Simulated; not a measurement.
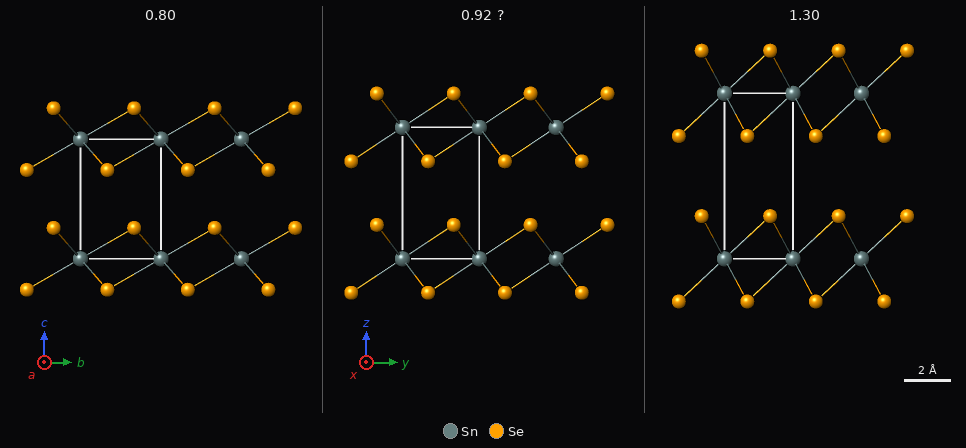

Crystalline SnSe$_{2}$ (P-3m1): the ratio of the cell's length along z to its lengths across, counted as 1 for the reference, is changed at fixed volume (a c/a path), with the atoms kept at their fractional coordinates. x, y and z are the Cartesian axes of the input. Style: ball-and-stick. Shown: the cell of the calculation, repeated 1 × 2 × 1 with one cell outlined, along the a axis.

Theory: DFT PBEsol, scalar-relativistic, plane waves, PAW. Set-up: plane-wave cutoff 420 eV; k-point mesh 12 × 12 × 6; occupations gaussian; smearing width 0.05 eV; no spin polarisation. Energies (free energies at the smearing named) are counted from the relaxed crystal.

```json
{"axial ratio over its reference value": "0.80", "E − E(ref) (meV/atom)": "106.4"}
{"axial ratio over its reference value": "0.85", "E − E(ref) (meV/atom)": "65.4"}
{"axial ratio over its reference value": "0.92", "E − E(ref) (meV/atom)": "?"}
{"axial ratio over its reference value": "0.96", "E − E(ref) (meV/atom)": "5.4"}
{"axial ratio over its reference value": "1.00", "E − E(ref) (meV/atom)": "0.0"}
{"axial ratio over its reference value": "1.05", "E − E(ref) (meV/atom)": "8.3"}
{"axial ratio over its reference value": "1.10", "E − E(ref) (meV/atom)": "34.3"}
{"axial ratio over its reference value": "1.20", "E − E(ref) (meV/atom)": "134.9"}
{"axial ratio over its reference value": "1.30", "E − E(ref) (meV/atom)": "282.5"}
```

Q: Estimate the missing energy from the other rows, and compare with the calculation.

A: A straight line between the two neighbours gives 27.2 meV/atom. A cubic through the four nearest rows (0.80, 0.85, 0.96, 1.00) gives, with Lagrange weights, (−0.1400)(106.4) + (0.4655)(65.4) + (0.9545)(5.4) + (−0.2800)(0.0) = 20.7 meV/atom. The calculation gives 20.6 meV/atom, so the cubic is 0.1 meV/atom too high and the straight line 6.6 meV/atom too high, as the curve bends upwards here.

The whole profile:

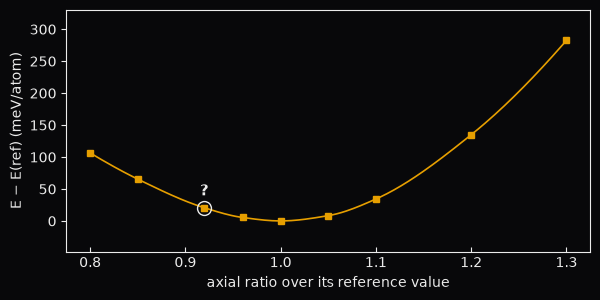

Limits of the set-up: layers or molecules are held without a dispersion correction, so any spacing between them is unreliable.

Cost: 9 of the runs behind this (PBEsol single point; inputs of 3 atoms) took 13 to 17 s of wall time each (median 15 s), on one thread of Intel Xeon Platinum 8259CL (Skylake/Cascade Lake). Launch command: `dft run input.yaml --threads 1 --pin off --max-ram 2560MiB --backend cpu --events-out ev --progress --plain --runs-dir out`. The hosts were shared, and the program was a development build.
